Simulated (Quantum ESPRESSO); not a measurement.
BaTiO3: relaxation of cell and atoms (part 1 of 2)

System: BaTiO3 (P4mm, 5 atoms in the cell).
Method: Kohn-Sham DFT of a periodic cell, vdW-DF-cx, PseudoDojo 0.4.1 SR PBE standard, no spin polarisation (Quantum ESPRESSO 7.5).

The structure derives from an entry of the Crystallography Open Database.

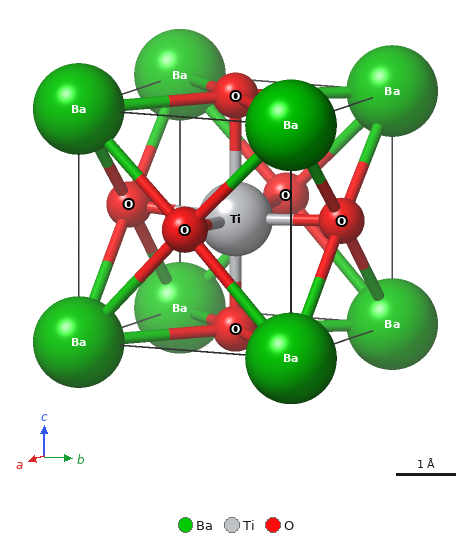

Figure 1. The input geometry (ball-and-stick view of the cell of the calculation, seen slightly off an axis).

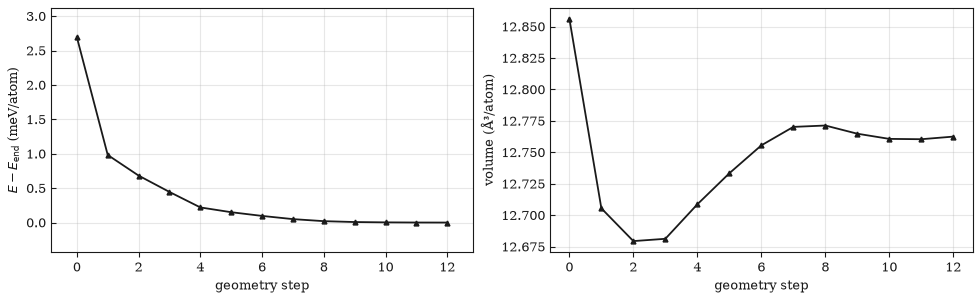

Figure 2. Progress of the relaxation, step by step (steps are counted from 0).

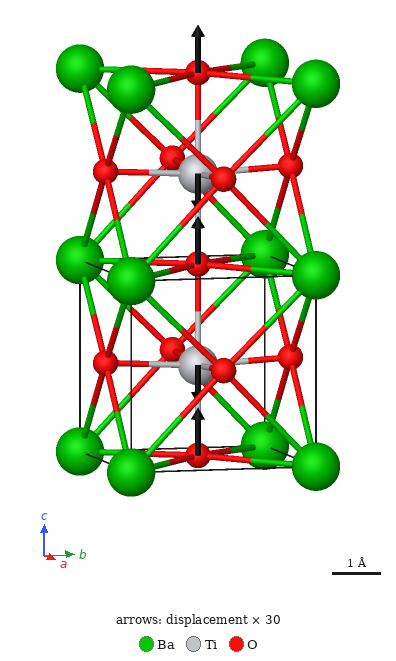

Figure 3. The starting structure with the displacements (without the part carried along by the change of the cell) as black arrows, magnified 30 times (ball-and-stick view of the cell of the calculation, repeated 1 × 1 × 2, seen slightly off an axis). O5 moves most relative to the cell: 0.034 Å. Largest moves by element: O 0.034 Å, Ti 0.027 Å, Ba 0.002 Å. The drawn cell changes as follows: a = b 4.000 → 3.968 Å (−0.8 %), c 4.018 → 4.052 Å (+0.8 %); the volume changes by −0.7 %. Among the contacts that change: Ti2–O5 2.126 → 2.204 Å, Ba1–O5 2.829 → 2.808 Å, Ti2–O3 2.003 → 1.989 Å. The space group stays P4mm (No. 99). The energy falls by 2.7 meV per atom in 12 geometry steps. Largest force component: 0.31 eV/Å at the start, 0.00078 eV/Å at the end. (Atoms are counted from 1 in the order of the input.)

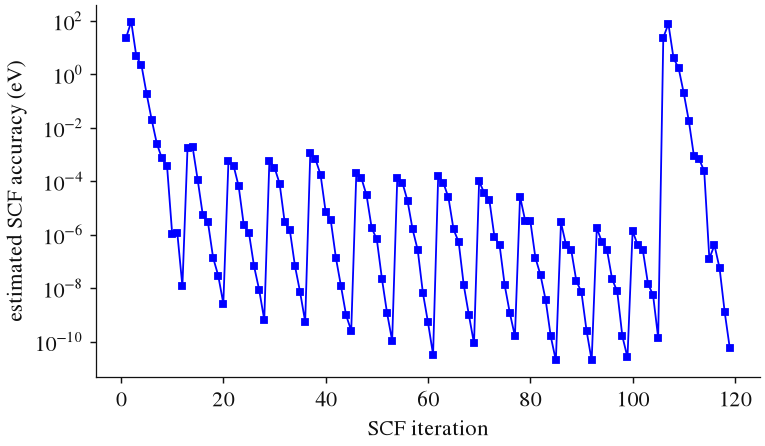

Figure 4. Convergence of the self-consistent field: estimated SCF accuracy against the iteration. The field takes 119 iterations in all.

These pictures come from the run below.

Input
```
&CONTROL
  calculation = 'vc-relax'
  prefix = 'pwscf'
  outdir = './tmp'
  pseudo_dir = './pseudo'
  tprnfor = .true.
  tstress = .true.
  disk_io = 'low'
  nstep = 40
  forc_conv_thr = 0.0004
  etot_conv_thr = 1d-05
/
&SYSTEM
  ibrav = 0
  A = 3.9998
  nat = 5
  ntyp = 3
  ecutwfc = 84
  nbnd = 28
  input_dft = 'vdw-df-cx'
  occupations = 'smearing'
  smearing = 'fd'
  degauss = 0.00367493
/
&ELECTRONS
  conv_thr = 1d-09
  electron_maxstep = 120
  mixing_beta = 0.5
/
&IONS
  ion_dynamics = 'bfgs'
/
&CELL
  cell_dynamics = 'bfgs'
  press = 0
  press_conv_thr = 0.3
/
ATOMIC_SPECIES
Ba   137.3270 Ba.upf
Ti    47.8670 Ti.upf
O     15.9990 O.upf
CELL_PARAMETERS alat
   1.0000000000    0.0000000000    0.0000000000
   0.0000000000    1.0000000000    0.0000000000
   0.0000000000    0.0000000000    1.0045502275
ATOMIC_POSITIONS alat
Ba     0.0000000000    0.0000000000    0.0000000000
Ti     0.5000000000    0.5000000000    0.4922296115
O      0.0000000000    0.5000000000    0.5193524676
O      0.5000000000    0.0000000000    0.5193524676
O      0.5000000000    0.5000000000    0.0190864543
K_POINTS automatic
5 5 5 0 0 0
```

Launched with:
```bash
OMP_NUM_THREADS=1 pw.x -in pw.in > pw.out
```

The program's output
```
This program is part of the open-source Quantum ESPRESSO suite
     for quantum simulation of materials; please cite
         "P. Giannozzi et al., J. Phys.:Condens. Matter 21 395502 (2009);
         "P. Giannozzi et al., J. Phys.:Condens. Matter 29 465901 (2017);
         "P. Giannozzi et al., J. Chem. Phys. 152 154105 (2020);
          URL
     in publications or presentations arising from this work. More details at

     IMPORTANT: XC functional enforced from input :
     Exchange-correlation= VDW-DF-CX
                           (   1   4  27   0   1   0   0)
     Any further DFT definition will be discarded
     Please, verify this is what you really want

     Message from routine setup:
     using ibrav=0 with symmetry is DISCOURAGED, use correct ibrav instead

     G-vector sticks info
     --------------------
     sticks:   dense  smooth     PW     G-vecs:    dense   smooth      PW
     Sum        1533    1533    437                45129    45129    6779

     Using Slab Decomposition

     bravais-lattice index     =            0
     lattice parameter (alat)  =       7.5585  a.u.
     unit-cell volume          =     433.7935 (a.u.)^3
     number of atoms/cell      =            5
     number of atomic types    =            3
     number of electrons       =        40.00
     number of Kohn-Sham states=           28
     kinetic-energy cutoff     =      84.0000  Ry
     charge density cutoff     =     336.0000  Ry
     scf convergence threshold =      1.0E-09
     mixing beta               =       0.5000
     number of iterations used =            8  plain     mixing
     energy convergence thresh.=      1.0E-05
     force convergence thresh. =      4.0E-04
     press convergence thresh. =      3.0E-01
     Exchange-correlation= VDW-DF-CX
                           (   1   4  27   0   1   0   0)
     nstep                     =           40

     celldm(1)=   7.558527  celldm(2)=   0.000000  celldm(3)=   0.000000
     celldm(4)=   0.000000  celldm(5)=   0.000000  celldm(6)=   0.000000

     crystal axes: (cart. coord. in units of alat)
               a(1) = (   1.000000   0.000000   0.000000 )
               a(2) = (   0.000000   1.000000   0.000000 )
               a(3) = (   0.000000   0.000000   1.004550 )

     reciprocal axes: (cart. coord. in units 2 pi/alat)
               b(1) = (  1.000000  0.000000  0.000000 )
               b(2) = (  0.000000  1.000000  0.000000 )
               b(3) = (  0.000000  0.000000  0.995470 )

     PseudoPot. # 1 for Ba read from file:
     Ba.upf
     Pseudo is Norm-conserving + core correction, Zval = 10.0
     Generated using ONCVPSP code by D. R. Hamann
     Using radial grid of 1958 points,  6 beta functions with:
                l(1) =   0
                l(2) =   0
                l(3) =   1
                l(4) =   1
                l(5) =   2
                l(6) =   2

     PseudoPot. # 2 for Ti read from file:
     Ti.upf
     Pseudo is Norm-conserving + core correction, Zval = 12.0
     Generated using ONCVPSP code by D. R. Hamann
     Using radial grid of 1586 points,  6 beta functions with:
                l(1) =   0
                l(2) =   0
                l(3) =   1
                l(4) =   1
                l(5) =   2
                l(6) =   2

     PseudoPot. # 3 for O  read from file:
     O.upf
     Pseudo is Norm-conserving + core correction, Zval =  6.0
     Generated using ONCVPSP code by D. R. Hamann
     Using radial grid of  936 points,  5 beta functions with:
                l(1) =   0
                l(2) =   0
                l(3) =   1
                l(4) =   1
                l(5) =   2

     atomic species   valence    mass     pseudopotential
     Ba               10.00   137.32700     Ba( 1.00)
     Ti               12.00    47.86700     Ti( 1.00)
     O                 6.00    15.99900     O ( 1.00)

      8 Sym. Ops. (no inversion) found

   Cartesian axes

     site n.     atom                  positions (alat units)
         1        Ba     tau(   1) = (   0.0000000   0.0000000   0.0000000  )
         2        Ti     tau(   2) = (   0.5000000   0.5000000   0.4922296  )
         3        O      tau(   3) = (   0.0000000   0.5000000   0.5193525  )
         4        O      tau(   4) = (   0.5000000   0.0000000   0.5193525  )
         5        O      tau(   5) = (   0.5000000   0.5000000   0.0190865  )

     number of k points=    18  Fermi-Dirac smearing, width (Ry)=  0.0037
                       cart. coord. in units 2pi/alat
        k(    1) = (   0.0000000   0.0000000   0.0000000), wk =   0.0160000
        k(    2) = (   0.0000000   0.0000000   0.1990941), wk =   0.0320000
        k(    3) = (   0.0000000   0.0000000   0.3981882), wk =   0.0320000
        k(    4) = (   0.0000000   0.2000000   0.0000000), wk =   0.0640000
        k(    5) = (   0.0000000   0.2000000   0.1990941), wk =   0.1280000
        k(    6) = (   0.0000000   0.2000000   0.3981882), wk =   0.1280000
        k(    7) = (   0.0000000   0.4000000   0.0000000), wk =   0.0640000
        k(    8) = (   0.0000000   0.4000000   0.1990941), wk =   0.1280000
        k(    9) = (   0.0000000   0.4000000   0.3981882), wk =   0.1280000
        k(   10) = (   0.2000000   0.2000000   0.0000000), wk =   0.0640000
        k(   11) = (   0.2000000   0.2000000   0.1990941), wk =   0.1280000
        k(   12) = (   0.2000000   0.2000000   0.3981882), wk =   0.1280000
        k(   13) = (   0.2000000   0.4000000   0.0000000), wk =   0.1280000
        k(   14) = (   0.2000000   0.4000000   0.1990941), wk =   0.2560000
        k(   15) = (   0.2000000   0.4000000   0.3981882), wk =   0.2560000
        k(   16) = (   0.4000000   0.4000000   0.0000000), wk =   0.0640000
        k(   17) = (   0.4000000   0.4000000   0.1990941), wk =   0.1280000
        k(   18) = (   0.4000000   0.4000000   0.3981882), wk =   0.1280000

     Dense  grid:    45129 G-vectors     FFT dimensions: (  45,  45,  45)

     Initial potential from superposition of free atoms

     starting charge      39.9818, renormalised to      40.0000

     %%%%%%%%%%%%%%%%%%%%%%%%%%%%%%%%%%%%%%%%%%%%%%%%%%%%%%%%%%%%%%%%%%%%%%%%
     %                                                                      %
     % You are using vdW-DF, which was implemented by the Thonhauser group. %
     % Please cite the following two papers that made this development      %
     % possible and the two reviews that describe the various versions:     %
     %                                                                      %
     %   T. Thonhauser et al., PRL 115, 136402 (2015).                      %
     %   T. Thonhauser et al., PRB 76, 125112 (2007).                       %
     %   K. Berland et al., Rep. Prog. Phys. 78, 066501 (2015).             %
     %   D.C. Langreth et al., J. Phys.: Condens. Matter 21, 084203 (2009). %
     %                                                                      %
     % If you are calculating stress with vdW-DF, please also cite:         %
     %                                                                      %
     %   R. Sabatini et al., J. Phys.: Condens. Matter 24, 424209 (2012).   %
     %                                                                      %
     %%%%%%%%%%%%%%%%%%%%%%%%%%%%%%%%%%%%%%%%%%%%%%%%%%%%%%%%%%%%%%%%%%%%%%%%

     %%%%%%%%%%%%%%%%%%%%%%%%%%%%%%%%%%%%%%%%%%%%%%%%%%%%%%%%%%%%%%%%%%%%%%%%
     %                                                                      %
     %  vdW-DF NEWS:                                                        %
     %                                                                      %
     %  * vdW-DF3 is now available. DOI: 10.1021/acs.jctc.0c00471           %
     %    use with input_dft = 'vdW-DF3-opt1' or 'vdW-DF3-opt2'             %
     %                                                                      %
     %  * Unscreened and range-separated hybrid vdW-DF-cx functionals       %
     %    DOI: 10.1063/1.4986522 and 10.1088/1361-648X/ac2ad2               %
     %    use with input_dft = 'vdW-DF-cx0'    and 'vdW-DF-ahcx'            %
     %  * Unscreened and range-separated hybrid vdW-DF2-b86r functionals    %
     %    DOI: 10.1063/1.4986522 and DOI: 10.1103/PhysRevX.12.041003        %
     %    use with input_dft = 'vdW-DF2-br0' and 'vdW-DF2-ahbr'             %
     %                                                                      %
     %%%%%%%%%%%%%%%%%%%%%%%%%%%%%%%%%%%%%%%%%%%%%%%%%%%%%%%%%%%%%%%%%%%%%%%%

     Starting wfcs are   27 randomized atomic wfcs +    1 random wfcs

     Self-consistent Calculation

     iteration #  1     ecut=    84.00 Ry     beta= 0.50
     Davidson diagonalization with overlap
     ethr =  1.00E-02,  avg # of iterations =  5.6

     total energy              =    -273.95111948 Ry
     estimated scf accuracy    <       1.78233769 Ry

     iteration #  2     ecut=    84.00 Ry     beta= 0.50
     Davidson diagonalization with overlap
     ethr =  4.46E-03,  avg # of iterations =  2.1

     total energy              =    -273.34317622 Ry
     estimated scf accuracy    <       6.89003567 Ry

     iteration #  3     ecut=    84.00 Ry     beta= 0.50
     Davidson diagonalization with overlap
     ethr =  4.46E-03,  avg # of iterations =  2.1

     total energy              =    -274.69977822 Ry
     estimated scf accuracy    <       0.34785721 Ry

     iteration #  4     ecut=    84.00 Ry     beta= 0.50
     Davidson diagonalization with overlap
     ethr =  8.70E-04,  avg # of iterations =  1.5

     total energy              =    -274.63845806 Ry
     estimated scf accuracy    <       0.15955183 Ry
```

Time and hardware: the vdW-DF-cx cell relaxation behind this (5 atoms in its input) took 10 min of wall time on one thread of Arm Neoverse V1. The host was shared, so the time is rough.
